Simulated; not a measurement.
HgTe. A set of calculations on one system.

Space group P3_121. The cell comes from a database of computed structures, not from a measurement.

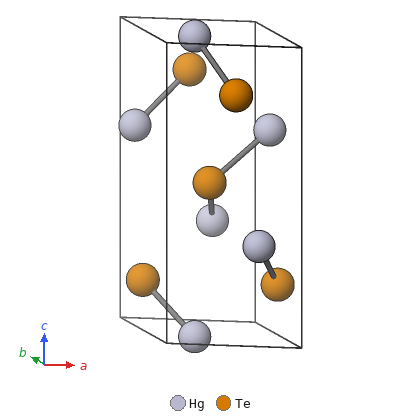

The conventional cell.

The calculation's input:

```
crystal:
  lattice:
    - [4.6554375016, 0.0, 0.0]
    - [-2.3277187508, 4.0317271421, 0.0]
    - [0.0, 0.0, 10.42318864]
  atoms:
    - { symbol: Hg, position: [0.31614153, 0.31614153, 0.0] }
    - { symbol: Hg, position: [0.0, 0.68385847, 0.66666667] }
    - { symbol: Hg, position: [0.68385847, 0.0, 0.33333333] }
    - { symbol: Te, position: [0.48557095, 0.48557095, 0.5] }
    - { symbol: Te, position: [0.0, 0.51442905, 0.16666667] }
    - { symbol: Te, position: [0.51442905, 0.0, 0.83333333] }
basis:
  ecutwfc: 500
  fft_grid_basis: typed
kpoints:
  mp_grid: { grid: [6, 6, 4] }
hamiltonian:
  xc: r2scan
  pseudopotentials: { kind: paw }
scf:
  occupations: { method: gaussian, width: 0.05 }
output:
  forces: true
  stress: true
  eigenvalues: true
  bader: true
  write_density: true
  volumetric_format: npy
  elf: true
```

Launched as:

```sh
dft run input.yaml --threads 2 --pin off --max-ram 4096MiB --backend cpu --events-out ev --progress --plain --runs-dir out
```

The picture shows the conventional cell (a = 4.66 Å, b = 4.66 Å, c = 10.42 Å, α = 90.00°, β = 90.00°, γ = 120.00°).

The calculation used DFT r2SCAN, scalar-relativistic, plane waves, PAW.

Core electrons are frozen (PAW), so the maps are meaningful between the atoms, not at the nuclei.

Part 1: Bonding charge

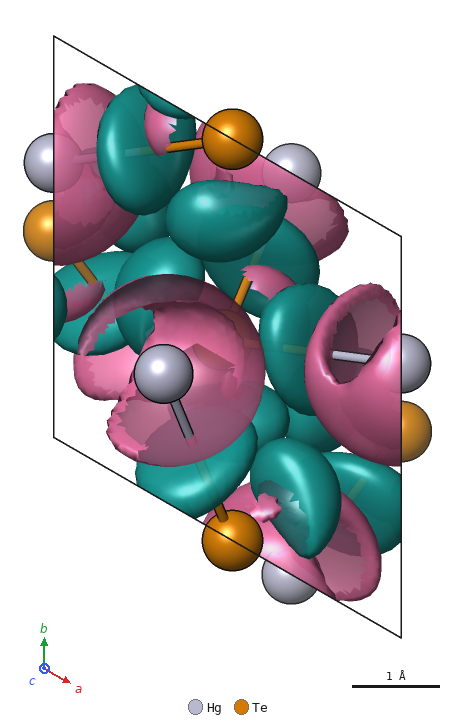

Density of the crystal less the sum of free-atom densities: teal surfaces at +0.03 and pink ones at −0.03 e/Å³, in the conventional cell seen along the c axis (the regions close to the nuclei are left out). Cores are masked to 0.9 Å (Hg) and 0.9 Å (Te).

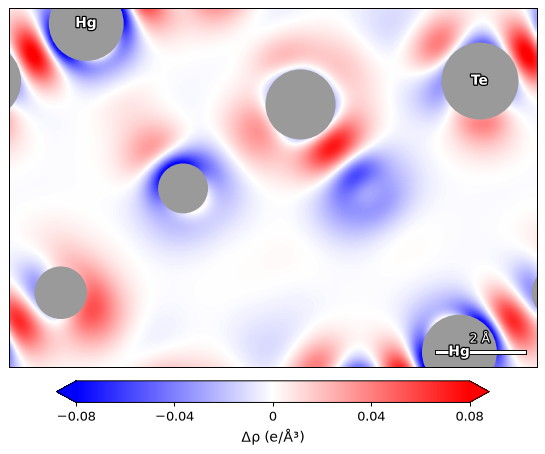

Also shown: a map on the (111) plane of the conventional cell, with grey discs over the atomic cores.

> Describe the bonding charge.

Hg–Te (2.72 Å): Δρ is +0.08 e/Å³ at the midpoint, where it peaks: charge gathers in the bond, as in covalent bonding.
- Over the whole cell, outside the masked cores, the largest gain, 0.08 e/Å³, lies 1.3 Å from a tellurium nucleus and 1.4 Å from a mercury one, and the largest loss lies at the edge of the masked core of Hg.
- In all about 0.20 e an atom is rearranged against the free atoms.
- Bader charges: Hg +0.18 and Te −0.18 e.

Part 2: States by energy

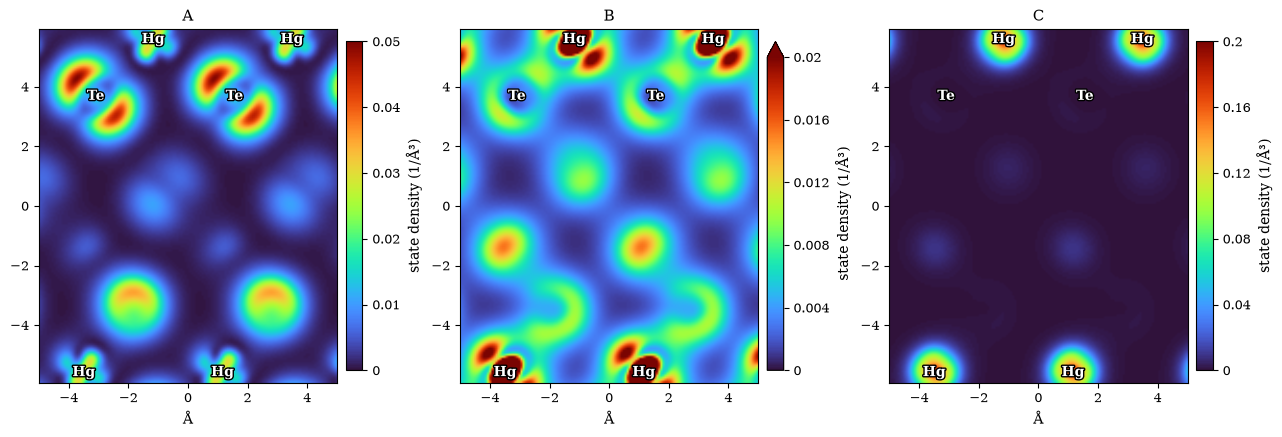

HgTe: densities of the states in three energy windows, on the (101) plane of the conventional cell.

> The windows, about the valence-band maximum, are −7.9 to −6.2 eV, −5.2 to −3.5 eV and −0.6 to 0.0 eV. Which panel shows which?

Panel A: −0.6 to 0.0 eV, the top of the valence band, mainly Te 5p (90 %).
Panel B: −5.2 to −3.5 eV, the lower third of the upper valence band, mainly Hg 6s (45 %), Te 5p (40 %) and Hg 5d (10 %).
Panel C: −7.9 to −6.2 eV, a separate group of bands, mainly Hg 5d (95 %).
The characters are Löwdin shares on a minimal set of atomic orbitals.

Part 3: Change of volume

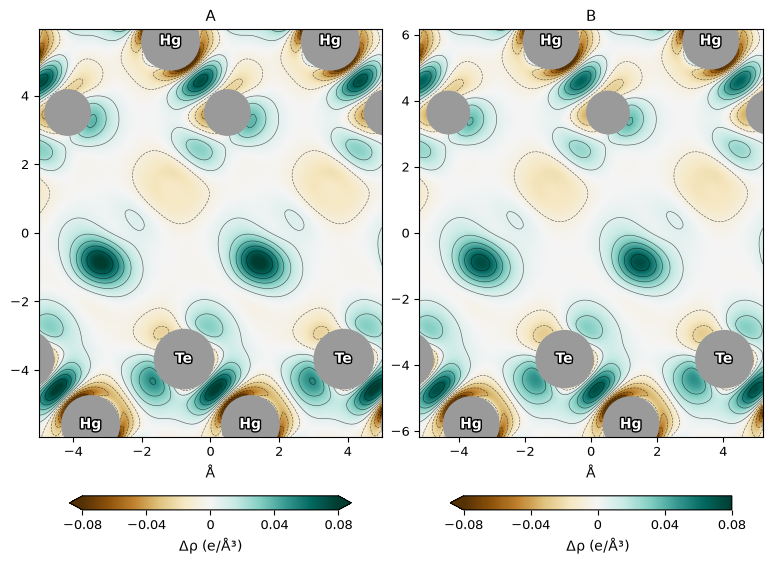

HgTe: deformation density on the (101) plane of the conventional cell at two volumes, with the same fractional coordinates and one colour scale. Grey discs cover the cores.

> How do the two volumes compare, and how does the bonding charge respond?

B is the larger cell: B has 112 % of the volume of A.
- From A to B, Hg–Te goes from 2.72 to 2.82 Å, and Δρ at its midpoint from +0.08 to +0.07 e/Å³.
- The pressure is −0.2 GPa in A and −3.8 GPa in B.
- Bader charges in A: Hg +0.18 and Te −0.18 e; in B: Hg +0.21 and Te −0.21 e.
- The rearranged charge is 0.20 e an atom in A and 0.21 e in B.
- The scaled cell isn't relaxed: forces reach 0.6 eV/Å.

Part 4: Holes and electrons

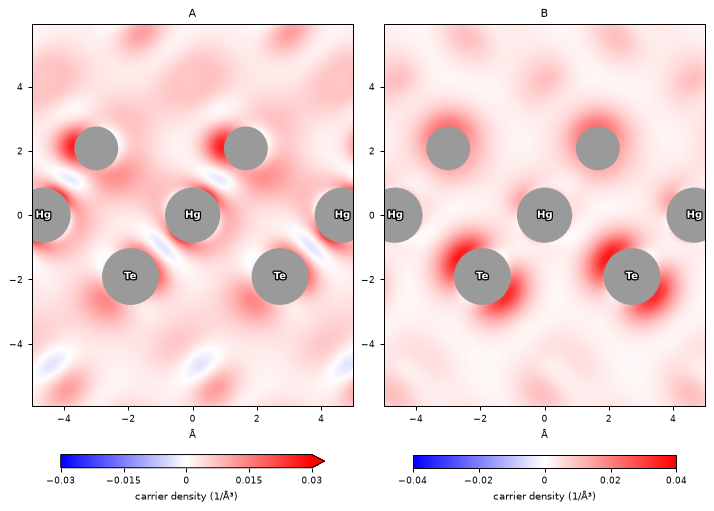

HgTe, doped once with holes and once with electrons (0.2 e in the calculation's cell of 6 atoms, uniform background, atoms fixed). Each panel shows the carrier's density (positive where it sits) on the (011̄) plane of the conventional cell; grey discs cover the cores. Cores are masked to 0.9 Å (Hg) and 0.9 Å (Te).

> Which panel shows the hole and which the electron?

A is the electron: outside the cores it is densest at the edge of the masked core of Te; it divides as Te about 55 % and Hg about 45 %. B is the hole: outside the cores it is densest at the edge of the masked core of Te; it divides as Te about 70 % and Hg about 30 %. Shares are sums over atomic cells sized by the Bader volumes, which fill 45 % (Hg) and 55 % (Te) of the cell, so only an excess over these marks a preference; they are shares of the net change, screening included, and the band-edge orbitals themselves can be more concentrated.

Part 5: Another level of theory

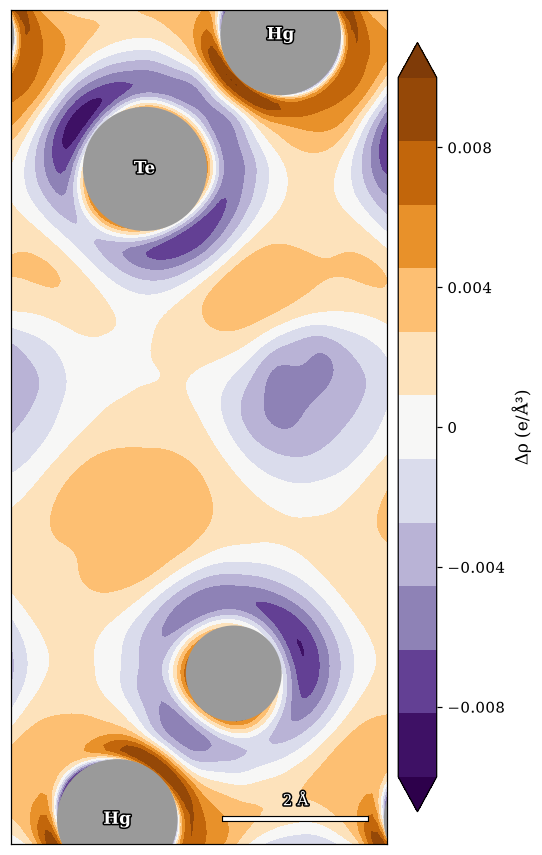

HgTe: difference of two self-consistent densities at the same geometry, ρ(PBEsol) − ρ(r2SCAN), on the (101) plane of the conventional cell. Grey discs cover the cores, where the PAW densities can't be compared. Cores are masked to 0.9 Å (Hg) and 0.9 Å (Te).

Both runs: unnamed code, scalar-relativistic, plane waves and PAW, cutoffs of 420 and 500 eV, same k-points and PAW files (made with PBE).

> What differs between the two levels of theory?

Against r2SCAN, and outside the masked cores, the largest gain, 0.010 e/Å³, lies 1.0 Å from a mercury nucleus, and the largest loss, 0.010 e/Å³, lies 1.2 Å from a tellurium nucleus. Bader charges are Hg +0.18 and Te −0.18 e with r2SCAN and Hg +0.09 and Te −0.09 e with PBEsol. At this volume the pressure is 0 GPa with r2SCAN and −2 GPa with PBEsol. The gap on the mesh is 0.87 eV with r2SCAN and 0.61 eV with PBEsol.

Part 6: Putting it together

The hole favours Te (70 % of it on 55 % of the volume), in line with the top of the valence band, which is mainly Te 5p. A carrier enters the states at the band edge, and screening then spreads part of it over the cell. The two pressures give a mean stiffness −ΔP/Δln V of about 32 GPa over this range, with the atoms held at their fractional positions.

Run times: 90 s (base cell), 86 s (state densities), 96 s (scaled cell), 83 s (electron), 83 s (hole) and 56 s (PBEsol), on 2 threads of Arm Neoverse N1, with other jobs on the host.
